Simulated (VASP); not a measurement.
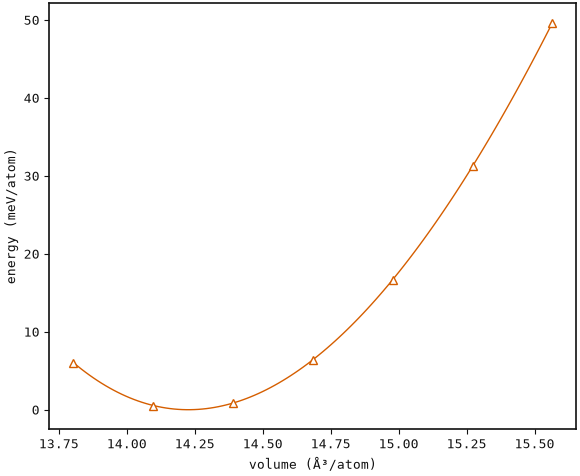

The picture above shows the energy against volume.

Computed with VASP 6.6.1: plane-wave DFT, no spin polarisation; energies at scaled volumes of the given cell, shape and fractions fixed, counted from the fit's minimum, third-order Birch-Murnaghan fit. Level: PBEsol.

> For which of these solids was it computed?
A. NbW, Cmmm (No. 65)
B. Al₂Cu, I4/mcm (No. 140)
C. TiSi, Amm2 (No. 38)

C, TiSi: energy from 0.55 meV/atom to 49.67 meV/atom, V0 14.23 Å³/atom, B0 147 GPa. The others give: Al₂Cu, energy from 0.44 meV/atom to 36.81 meV/atom, V0 14.5 Å³/atom, B0 109 GPa; NbW, energy from 0.77 meV/atom to 90.23 meV/atom, V0 16.44 Å³/atom, B0 251 GPa.

For Al₂Cu, limits of the calculation: the atomic fractions, and in a volume scan the shape, are frozen while scaling, which makes layered, chain and framework solids too stiff.

For NbW, limits of the calculation: the atomic fractions, and in a volume scan the shape, are frozen while scaling, which makes layered, chain and framework solids too stiff.

For TiSi, limits of the calculation: the atomic fractions, and in a volume scan the shape, are frozen while scaling, which makes layered, chain and framework solids too stiff.

Wall-clock times with 2 to 6 atoms in the input: PBEsol single point (3 runs), 27 to 78 s each; PBEsol equation of state (21 runs), 22 s to 9.1 min each. They ran on 1 to 2 MPI ranks of Intel Xeon Platinum 8259CL (Skylake/Cascade Lake) or Intel Xeon Platinum 8488C (Sapphire Rapids). The times give a sense of scale, and aren't a controlled comparison. The hosts were shared with other jobs, which can slow a run.
